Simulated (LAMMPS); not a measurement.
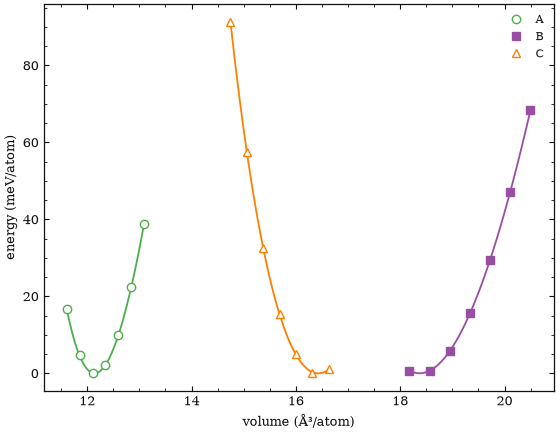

Plotted: energy against volume, with one curve for each compound, for AlCr₂, TiPd₂ and Zr₂Cu (all in space group I4/mmm (No. 139)). The labels are replaced by letters.

Computed with LAMMPS 22 Jul 2025 update 4: interatomic potential or force field; energies at scaled volumes of the given cell, shape and fractions fixed unless a setting frees them, counted from the fit's minimum, third-order Birch-Murnaghan fit.

method EAM; potentials Zhou04_create_eam.

Question: Which letter stands for which compound?

Answer: A: AlCr2; B: Zr2Cu; C: TiPd2.

Note: cross terms by mixing rule; the atomic fractions, and in a volume scan the shape, are frozen while scaling, which makes layered, chain and framework solids too stiff.

Timing: 3 timed runs behind this took 0.08 to 0.22 s of wall time each, on one thread of various Arm Neoverse and Intel Xeon processors. The hosts were shared with other jobs.
